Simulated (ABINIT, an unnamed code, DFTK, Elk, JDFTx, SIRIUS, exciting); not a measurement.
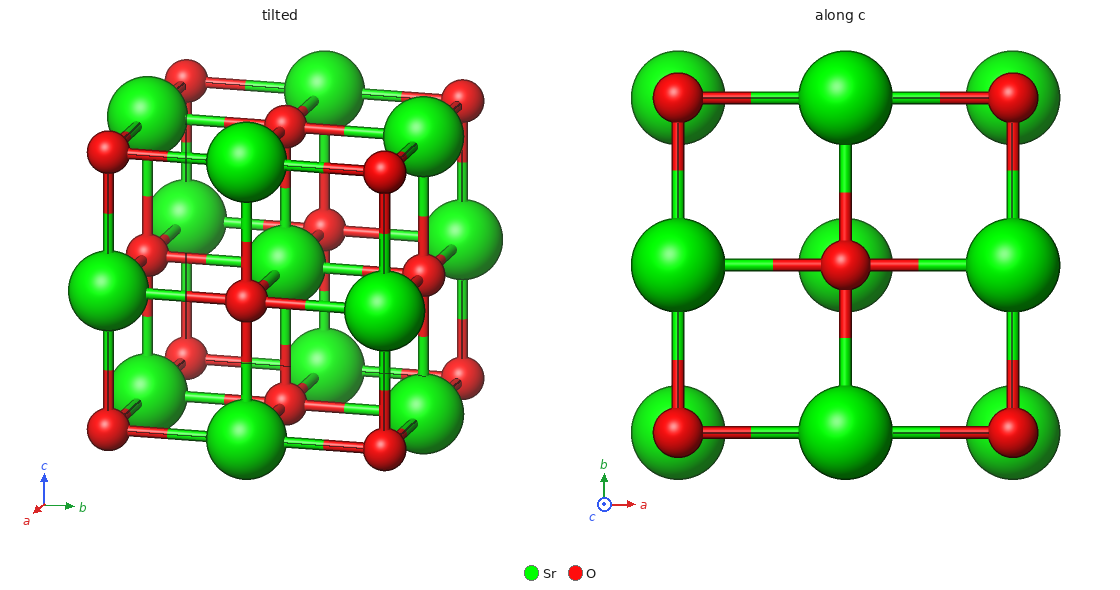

SrO, rock salt (NaCl type), space group Fm-3m (No. 225), a = 5.133 Å, b = 5.133 Å, c = 5.133 Å, α = 90.00°, β = 90.00°, γ = 90.00° (16.90 Å³/atom). This ball-and-stick model is shown slightly off an axis and along the c axis. The lines enclose the conventional unit cell; boundary atoms appear with their images. The cell is a structure as deposited in the Crystallography Open Database.

The cell was scaled uniformly, at fixed shape and fractional positions, in eight programs or potential sets. Alike in all runs: functional PBE; k mesh 9 × 9 × 9 on the run's cell of 2 atoms; occupations fermi-dirac, width 0.05 eV; no spin polarisation; no spin-orbit coupling.

Energies from Elk (all-electron):

| volume (Å³/atom) | E − E(lowest point) (meV/atom) |
| --- | --- |
| 15.887 | 48.05 |
| 16.225 | 29.09 |
| 16.563 | 15.31 |
| 16.901 | 6.16 |
| 17.239 | 1.23 |
| 17.577 | 0.00 |
| 17.915 | 2.19 |

> What equilibrium volume and bulk modulus do these points give?

V0 = 17.52 Å³/atom (a0 = 5.195 Å), B0 = 84.4 GPa and B0′ = 4.5. V0 lies 3.7 % above the volume of the cell as given.

The same fit in all programs:

| program | V0 (Å³/atom) | a0 (Å) | B0 (GPa) | B0′ |
| --- | --- | --- | --- | --- |
| Elk (all-electron) | 17.52 | 5.195 | 84.4 | 4.5 |
| ABINIT (JTH PAW PBE v2.0) | 17.50 | 5.193 | 84.5 | 4.5 |
| DFTK (PseudoDojo 0.4.1 standard) | 17.49 | 5.191 | 84.7 | 4.5 |
| exciting (all-electron) | 17.52 | 5.195 | 87.0 | 3.6 |
| SIRIUS (PseudoDojo 0.4.1 standard) | 17.49 | 5.191 | 84.8 | 4.5 |
| unnamed-code LAPW (all-electron) | 17.52 | 5.195 | 84.6 | 4.5 |
| JDFTx (PseudoDojo 0.5 standard) | ? | ? | ? | ? |
| unnamed code (unnamed-code PAW soft_1) | 17.53 | 5.195 | 84.7 | 4.4 |

> Estimate the row of JDFTx (PseudoDojo 0.5 standard).

V0 = 17.49 Å³/atom, a0 = 5.191 Å, B0 = 85.1 GPa and B0′ = 4.4. The other rows span 17.49 to 17.53 Å³/atom and 84.4 to 87.0 GPa.

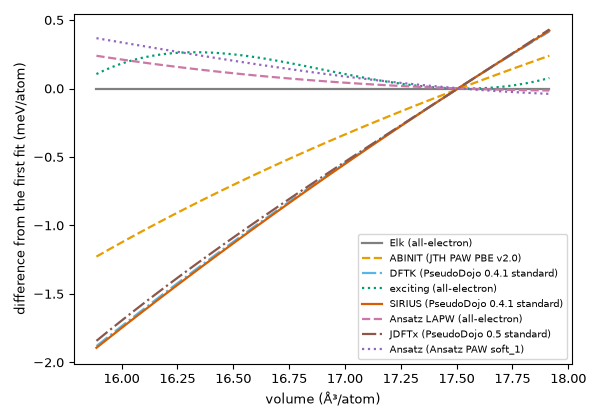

Each fitted curve, counted from its own minimum, less that of Elk (all-electron). With one functional throughout, the spread comes from potentials, basis sets and numerical settings; B0′ is uncertain by a few tenths over so narrow a range. That of exciting (all-electron) lies further off, for reasons not traced.

Wall time of the runs with 2 atoms in the input, where recorded: PBE equation of state in the unnamed code (2 runs), 6.3 to 35 s each on one thread. Each time covers all that its run computed. The hosts were shared, so the times are rough. The unnamed code was a development build.
